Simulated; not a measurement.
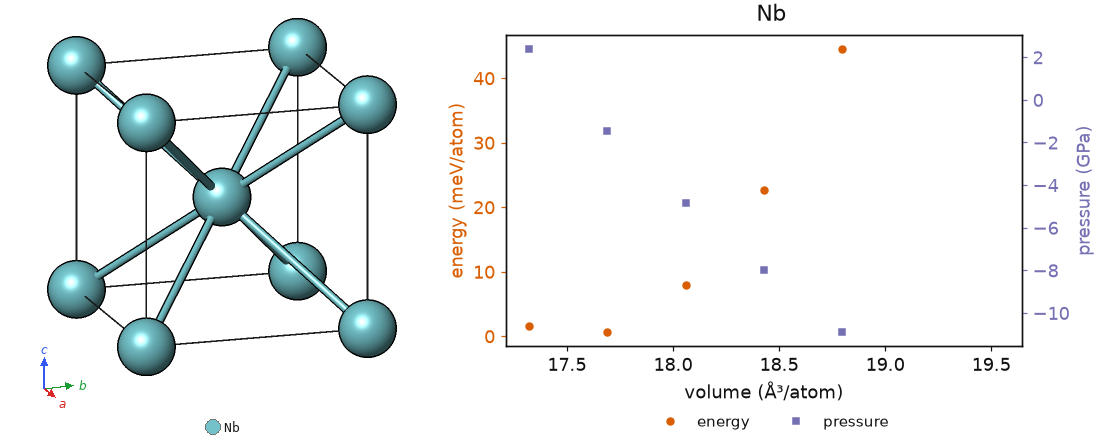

Plotted: energy and pressure against volume for Nb, space group Im-3m (No. 229). The conventional cell is drawn beside the plot.

Cell as given: a = 2.882 Å, b = 2.882 Å, c = 2.882 Å, α = 109.47°, β = 109.47°, γ = 109.47°; 1 atom.

Calculation: plane-wave DFT, no spin polarisation; energies at scaled volumes of the given cell, shape and fractions fixed, counted from the fit's minimum, third-order Birch-Murnaghan fit. Level: r2SCANh.

```
       setting        value
        k mesh        6×6×6
   occupations  Fermi–Dirac
smearing width      0.05 eV
    potentials   built-in PAW
   wave cutoff       500 eV
density cutoff      2000 eV
```

The points at volume 19.17 Å³/atom and 19.53 Å³/atom are left out of the plot. What values does the calculation give there?

```csv
volume (Å³/atom),energy (meV/atom),pressure (GPa)
19.17,73,-13.55
19.53,107,-15.92
```

Caveats: coarse k mesh.

Cost: the r2SCANh equation of state behind this took 51 s on 2 threads of Intel Xeon at 2.6 GHz (Ice Lake). The host was shared, so the time is rough. The program was a development build.
